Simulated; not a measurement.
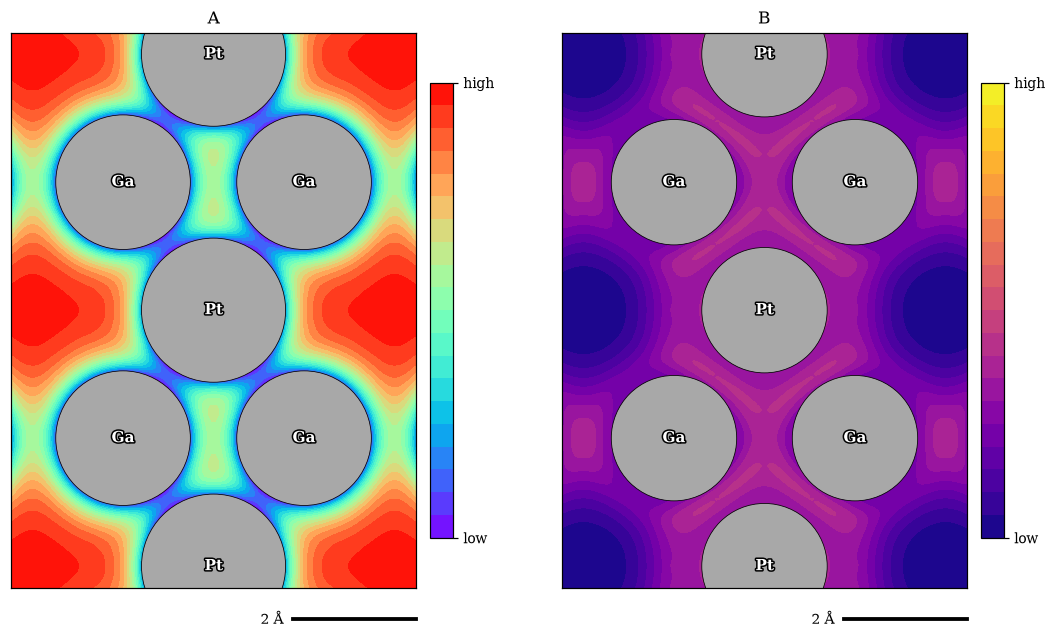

Ga$_{2}$Pt: 2 fields on the (011) plane of the conventional cell, with unlabelled colour scales. Grey discs cover the atomic cores.

Space group Fm-3m; computed pressure about 5 GPa in this cell.

Theory: DFT, PAW plane waves, r2SCAN.

> Which field does each panel show? The fields are: electron localisation function and electrostatic potential energy of an electron.

Panel A: electrostatic potential energy of an electron (low next to the atoms, rising into the space between them). Panel B: electron localisation function. From the grid: Ga–Pt (2.54 Å): the ELF is about 0.40 at the midpoint.

Run time: the run behind this (3 atoms in its input) took 49 s on one thread (processor not recorded). The program was a development build.
